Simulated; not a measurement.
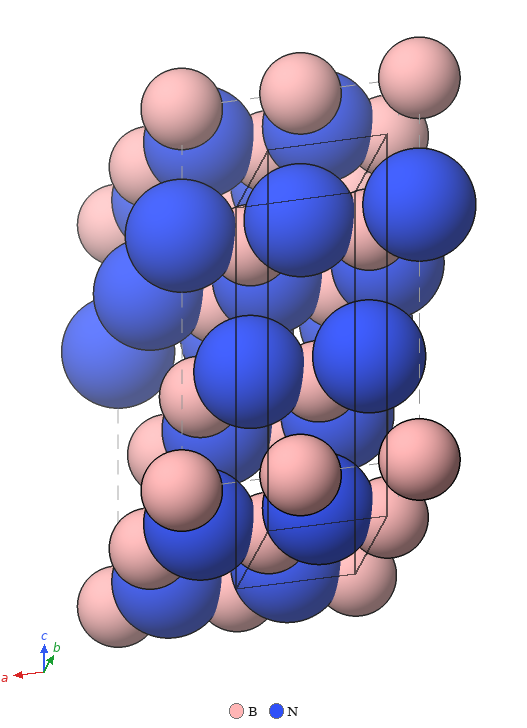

The figure gives a space-filling picture of the atoms, viewed from a general direction. Solid lines give the conventional unit cell, repeated here 2×2×1 times. Cell: a = 2.493 Å, b = 2.493 Å, c = 8.861 Å, α = 90.00°, β = 90.00°, γ = 120.00°.

Describe the crystal.

The material is BN. The lattice is rhombohedral (trigonal R) and the space group R3m (No. 160). It has 6 atoms to the cell (3 B, 3 N). Around each B lie three N in a trigonal planar arrangement at about 1.4 Å. Around each N lie three B in a trigonal planar arrangement at about 1.4 Å.

The structure comes from a structure listed in the Materials Project. It was relaxed with DFT PBE+D3(BJ), scalar-relativistic, plane waves, PAW under a constraint or pressure on the cell, so some stress remains.

At this level of theory the cell isn't at rest (compressed, at 6 GPa), so its distances can differ from those at equilibrium, the more so the softer the solid.

The PBE+D3(BJ) cell relaxation behind this (2 atoms in its input) took 98 s of wall time on one thread of Intel Xeon Platinum 8259CL (Skylake/Cascade Lake), with a peak memory of 0.46 GiB. The host was shared with other jobs. The program was a development build.
